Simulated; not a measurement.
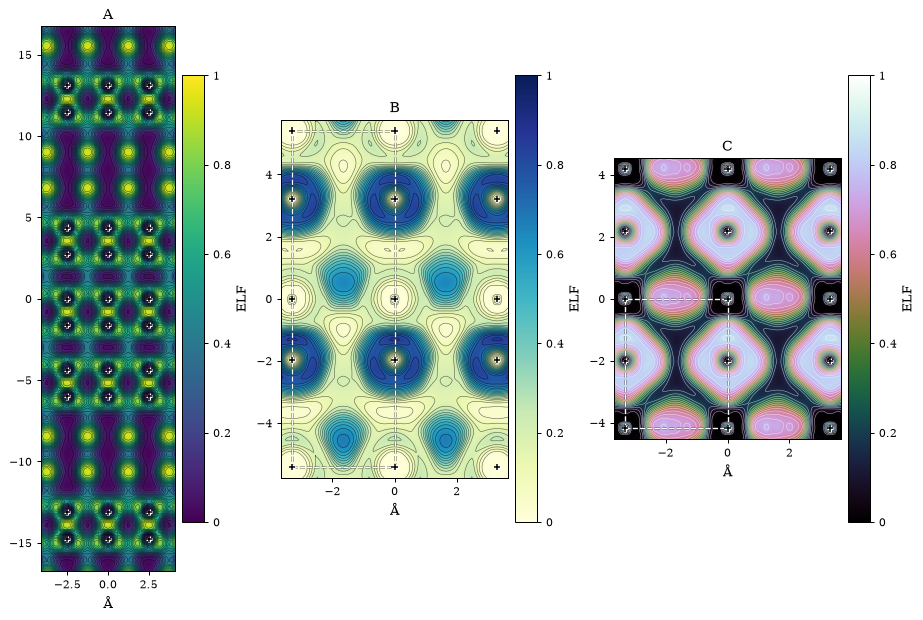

The electron localisation function of 3 systems, each on a plane through atoms (crosses mark nuclei in the plane).

The calculation used an electronic-structure code, DFT PBE, scalar-relativistic, plane waves, PAW.

System 1: C, the (010) plane of the conventional cell. Space group R-3m; a point of a scan over the structure, not its minimum; computed pressure about −19 GPa in this cell; PAW files of the earlier set (soft_1).

```xyz
30
Lattice="2.5196 0.0000 0.0000 -1.2598 2.1820 0.0000 0.0000 0.0000 32.7598" Properties=species:S:1:pos:R:3 pbc="T T T"
C     0.0000    0.0000    0.8134
C     1.2598    0.7273   11.7332
C     0.0000    1.4547   22.6531
C     1.2598    0.7273   10.1067
C     0.0000    1.4547   21.0266
C     0.0000    0.0000   31.9464
C     0.0000    0.0000    3.5603
C     1.2598    0.7273   14.4802
C     0.0000    1.4547   25.4003
C     1.2598    0.7273    7.3595
C     0.0000    1.4547   18.2796
C     0.0000    0.0000   29.1995
C     0.0000    0.0000    5.1882
C     1.2598    0.7273   16.1080
C     0.0000    1.4547   27.0278
C     1.2598    0.7273    5.7320
C     0.0000    1.4547   16.6518
C     0.0000    0.0000   27.5716
C     0.0000    1.4547    1.3605
C     0.0000    0.0000   12.2803
C     1.2598    0.7273   23.2002
C     0.0000    1.4547    9.5596
C     0.0000    0.0000   20.4795
C     1.2598    0.7273   31.3993
C     0.0000    1.4547    3.0136
C     0.0000    0.0000   13.9334
C     1.2598    0.7273   24.8532
C     0.0000    1.4547    7.9066
C     0.0000    0.0000   18.8264
C     1.2598    0.7273   29.7462
```

System 2: InGa3N4, the (010) plane of the conventional cell. Space group P3m1; a cell that goes back to a database of computed crystals (as listed there, or changed since), not necessarily the ambient phase; PAW files of the earlier set (soft_1).

```
CELL_PARAMETERS angstrom
3.30384 0.00000 0.00000
-1.65192 2.86121 0.00000
0.00000 0.00000 10.83182
ATOMIC_POSITIONS crystal
In 0.00000 0.00000 0.99830
Ga 0.66667 0.33333 0.25918
Ga 0.66667 0.33333 0.73804
Ga 0.00000 0.00000 0.49849
N 0.66667 0.33333 0.07959
N 0.66667 0.33333 0.55609
N 0.00000 0.00000 0.31662
N 0.00000 0.00000 0.79549
```

System 3: AlN, the (100) plane of the conventional cell. Space group Pna2₁; a point of a scan over the structure, not its minimum; a cell that goes back to a database of computed crystals (as listed there, or changed since), not necessarily the ambient phase; not relaxed (largest force 0.4 eV/Å); PAW files of the earlier set (soft_1).

```xyz
8
Lattice="0.0000 -5.7391 0.0000 -3.3135 0.0000 0.0000 0.0000 0.0000 -4.1876" Properties=species:S:1:pos:R:3 pbc="T T T"
Al   -1.7671   -0.9565   -1.0147
Al   -3.2031   -3.8261   -1.0147
Al   -0.1104   -1.9130   -3.1085
Al   -1.5463   -4.7826   -3.1085
N    -1.7631   -0.9565   -3.2027
N    -3.2071   -3.8261   -3.2027
N    -0.1064   -1.9130   -1.1089
N    -1.5504   -4.7826   -1.1089
```

> Match each panel to its system.

Panel A is system 1, C: the plane holds C. C–C (1.63 Å): the ELF peaks at about 0.95 between the atoms: localised, covalent bonding. Panel B is system 2, InGa3N4: the plane holds In, Ga and N. Ga–N (1.97 Å): the ELF peaks at about 0.85 in the valence shell of N, 0.7 Å from its nucleus, and is about 0.50 at the midpoint. Panel C is system 3, AlN: the plane holds Al and N. Al–N (2.00 Å): the ELF peaks at about 0.85 in the valence shell of N, 0.7 Å from its nucleus, and is about 0.80 at the midpoint.

Wall time of the runs: PBE single point (2 runs, 8 to 10 atoms), 20 to 34 s each on 2 threads; PBE cell relaxation (8 atoms), 75 s on 4 threads. They ran on Arm Neoverse N1. Launch command of the longest: `dft run input.yaml --threads 4 --pin off --max-ram 8192MiB --backend cpu --events-out ev --progress --plain --runs-dir out`. The times give a sense of scale, and aren't a controlled comparison. The hosts were shared, so the times are rough. The program was a development build.
